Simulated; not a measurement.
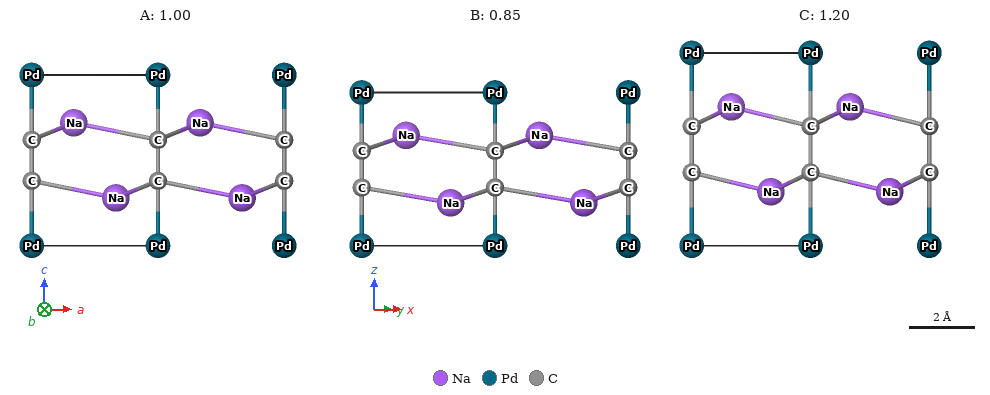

Solid Na$_{2}$PdC$_{2}$ (P-3m1): the ratio of the cell's length along z to its lengths across, counted as 1 for the reference, is changed at fixed volume (a c/a path), with the atoms kept at their fractional coordinates. x, y and z are the Cartesian axes of the input. The picture is a ball-and-stick view of the cell of the calculation, repeated 2 × 2 × 1 with one cell outlined, seen along the b axis.

These are results of DFT PBE, scalar-relativistic, plane waves, PAW, not measurements. (plane-wave cutoff 420 eV; k-point mesh 9 × 9 × 6; occupations gaussian; smearing width 0.05 eV; no spin polarisation). Energies (free energies at the smearing named) are counted from the cell as listed in its source, which wasn't relaxed.

**Rank the frames from lowest to highest energy.**

Lowest first: A (the relative ratio 1.00, 0 meV/atom), C (the relative ratio 1.20, 314 meV/atom), B (the relative ratio 0.85, 362 meV/atom). Over the whole scan: of the computed points the lowest is at the relative ratio 1.00, 0 meV/atom. At the ends of the scan the energy is 362 meV/atom (0.85) and 314 meV/atom (1.20). The distortion keeps the space group P-3m1. At the relative ratio 1.20 the cell of the drawing goes a 4.512 → 4.246 Å, b 4.512 → 4.246 Å, c 5.283 → 5.966 Å.

Time and hardware: 7 of the runs behind this (PBE single point; inputs of 5 atoms) took 6.1 to 7.2 s of wall time each (median 6.6 s), on one thread (processor not recorded). The program was a development build.
